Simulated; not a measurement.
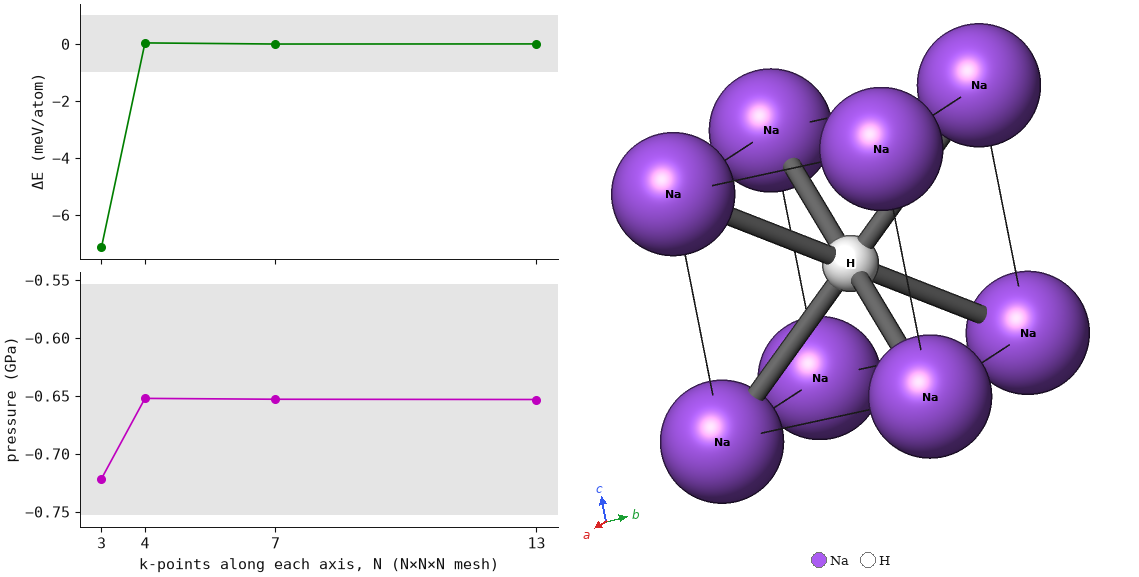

Beside the plot: the structure.

Convergence test: the k-point mesh is varied and all else is held.
System: NaH (Fm-3m, 2 atoms in the cell).
Method: DFT, PBE, PAW with the program's default frozen-core files, scalar-relativistic; cutoff 420 eV, Fermi–Dirac smearing of 0.02 eV.
ΔE is the free energy less its value at the densest setting, 13×13×13.
Dashed lines or grey bands mark the tolerance: 1 meV/atom and 0.1 GPa.

From which setting is the free energy converged to 1 meV/atom?

Answer. The free energy is within 1 meV/atom of the densest setting's value from 4×4×4 on. It is off by −7.1 meV/atom at 3×3×3.

And the pressure, to 0.1 GPa?

Answer. The pressure is within 0.1 GPa of the densest setting's value at every setting shown, 3×3×3 included. The largest deviation is 0.07 GPa.

Cost: 4 timed runs behind this (inputs of 2 atoms) took 1.5 to 3.1 s of wall time each, on one thread (processor not recorded). The program was a development build.
